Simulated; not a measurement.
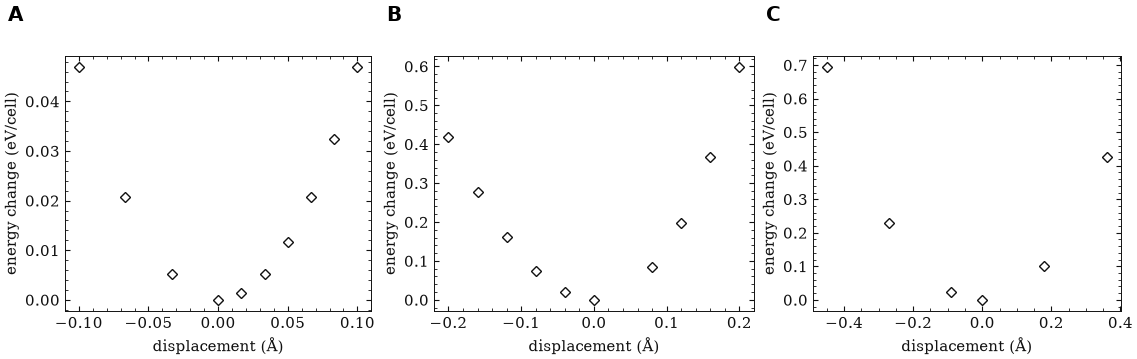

Each panel shows the energy change against displacement for one of these solids: ScAl₃, Pm-3m (No. 221), 17.3 Å³/atom, direction [0.70711, -0.70711, 0.0], moved atom 1; SiC, F-43m (No. 216), 10.5 Å³/atom, direction [-0.57735, 0.57735, 0.57735], moved atom 1; ZnS, P6_3mc (No. 186), 20.2 Å³/atom, direction [-0.5, -0.86603, 0.0], moved atom 3.

Method: one atom of a crystal moved along a line, all else fixed, by plane-wave density functional theory with PAW datasets, free energies less that of the undisturbed cell, pressure positive in compression; scalar-relativistic. Level: PBE, no spin polarisation.

### Which panel belongs to which solid?

A is ScAl₃ (energy change from 0.0000 eV/cell to 0.0469 eV/cell); B is SiC (energy change from 0.0000 eV/cell to 0.5980 eV/cell); C is ZnS (energy change from 0.0000 eV/cell to 0.6937 eV/cell).

Timing: 23 of the runs behind this (PBE single point; inputs of 4 to 8 atoms) took 4.2 to 52 s of wall time each (median 11 s), on one thread of Arm Neoverse V2. The hosts were shared with other jobs. The program was a development build.
